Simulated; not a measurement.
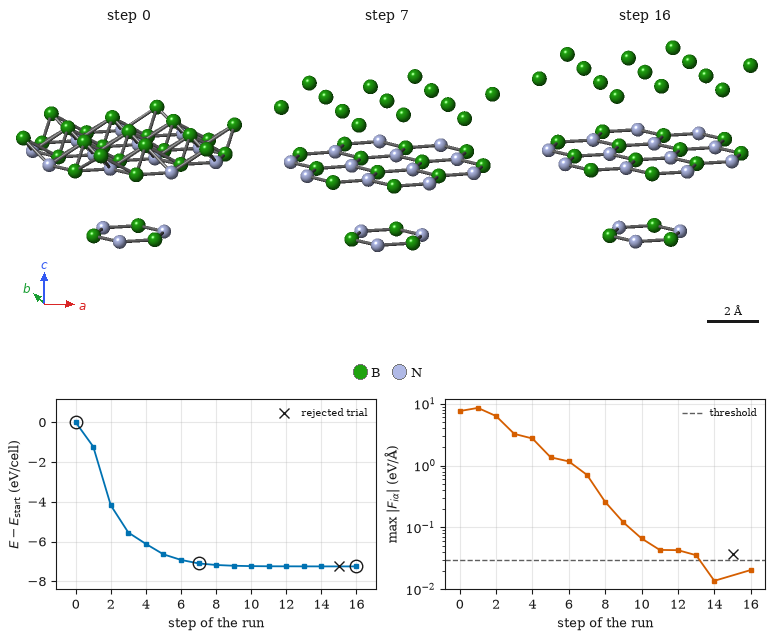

Frames of a constrained relaxation of a slab of composition B6N5 (cut from the P6_3/mmc phase), marked on the history of the run. A ball-and-stick model of the atoms within 5.0 Å of the atom that moves most (axes of the 2 × 3 repeat of the cell, outlined in the plane, without the vacuum), seen slightly off an axis.

Case: B put at a hollow B-N site. The slab is the (0 0 1) face of BN with B on it. 4 atoms are held fixed.

All numbers below come from an electronic-structure code, DFT PBE+D3(BJ), scalar-relativistic, plane waves, PAW. Set-up: plane-wave cutoff 420 eV; k-point mesh 12 × 12 × 1; occupations gaussian; smearing width 0.05 eV; collinear spin; dipole correction; atoms relaxed in a fixed cell; force threshold 0.03 eV/Å; at most 70 steps.

Q: What happens along the run?

A: Over 15 accepted moves (16 points after the start) the energy falls by 7.248 eV per cell of the calculation. Largest force component: 7.6 eV/Å at the start, 0.02 eV/Å at the end. The line search rejected the trial step at point 15 of the run, counted from 0. The atom that moves furthest is a B atom (2.42 Å along the normal (+c)). By element the largest moves are B 2.42 Å, N 0.03 Å. The cell stays as it was. Near-neighbour distances that change, for instance: B–N 1.683 → 3.557 Å, B–B 1.683 → 3.554 Å. Near contacts open: B–B (1.68 → 3.55 Å), B–N (1.68 → 3.56 Å). The program noted that the starting moments weren't kept. From step 0 to 7: a B atom moves most (1.25 Å), energy −7.098 eV per cell of the calculation. From step 7 to 16: a B atom moves most (1.17 Å), energy −0.151 eV per cell of the calculation.

```json
{"step": "0", "E − E(0), meV/atom": "0.00", "largest force component, eV/Å": "7.6009", "note": ""}
{"step": "1", "E − E(0), meV/atom": "-111.19", "largest force component, eV/Å": "8.5497", "note": ""}
{"step": "2", "E − E(0), meV/atom": "-379.56", "largest force component, eV/Å": "6.3128", "note": ""}
{"step": "3", "E − E(0), meV/atom": "-504.06", "largest force component, eV/Å": "3.2498", "note": ""}
{"step": "4", "E − E(0), meV/atom": "-555.96", "largest force component, eV/Å": "2.7373", "note": ""}
{"step": "5", "E − E(0), meV/atom": "-603.66", "largest force component, eV/Å": "1.3590", "note": ""}
{"step": "6", "E − E(0), meV/atom": "-629.18", "largest force component, eV/Å": "1.1664", "note": ""}
{"step": "7", "E − E(0), meV/atom": "-645.24", "largest force component, eV/Å": "0.7055", "note": ""}
{"step": "8", "E − E(0), meV/atom": "-652.36", "largest force component, eV/Å": "0.2581", "note": ""}
{"step": "9", "E − E(0), meV/atom": "-655.90", "largest force component, eV/Å": "0.1206", "note": ""}
{"step": "10", "E − E(0), meV/atom": "-657.59", "largest force component, eV/Å": "0.0663", "note": ""}
{"step": "11", "E − E(0), meV/atom": "-658.33", "largest force component, eV/Å": "0.0433", "note": ""}
{"step": "12", "E − E(0), meV/atom": "-658.55", "largest force component, eV/Å": "0.0429", "note": ""}
{"step": "13", "E − E(0), meV/atom": "-658.71", "largest force component, eV/Å": "0.0355", "note": ""}
{"step": "14", "E − E(0), meV/atom": "-658.88", "largest force component, eV/Å": "0.0137", "note": ""}
{"step": "15", "E − E(0), meV/atom": "-658.78", "largest force component, eV/Å": "0.0374", "note": "rejected"}
{"step": "16", "E − E(0), meV/atom": "-658.93", "largest force component, eV/Å": "0.0205", "note": ""}
```

Limits of the set-up: the periodic images lie only 2.5 Å apart, so the values are limited by the cell's size.

Timing: the PBE+D3(BJ) relaxation behind this (11 atoms in its input) took 11 min of wall time on one thread of Arm Neoverse V2, with a peak memory of 0.44 GiB. Command: `dft run input.yaml --threads 1 --pin off --max-ram 2560MiB --backend cpu --events-out ev --progress --plain --runs-dir out`. The host was shared, and the program was a development build.
